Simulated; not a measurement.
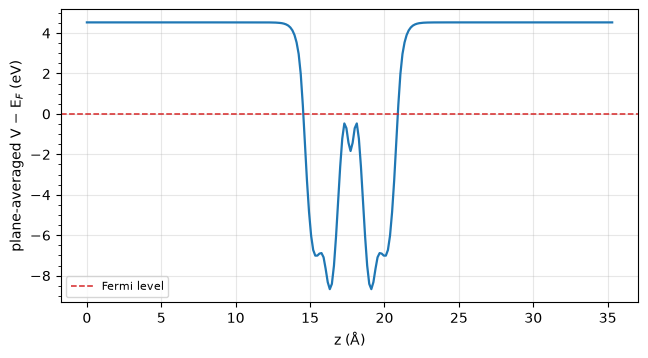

Figure. CaHCl (slab). Plane average of the electrostatic potential (local pseudopotential plus Hartree) felt by an electron across the slab.

Level of theory: DFT PBE+D3(BJ), scalar-relativistic, plane waves, PAW.

How far above the Fermi level of the calculation is the vacuum level?

Answer. 4.5 eV. The slab has a gap, so where the Fermi level lies in it, or at its edge, is a convention, and this isn't a work function in the metallic sense.

What are the slab's thickness and the vacuum gap?

Answer. The outermost nuclei are 5.1 Å apart, in 5 atomic planes; the rest of the cell's height, 30.4 Å, is vacuum.

The PBE+D3(BJ) cell relaxation behind this (6 atoms in its input) took 38 s of wall time on 2 threads (processor not recorded). The program was a development build.
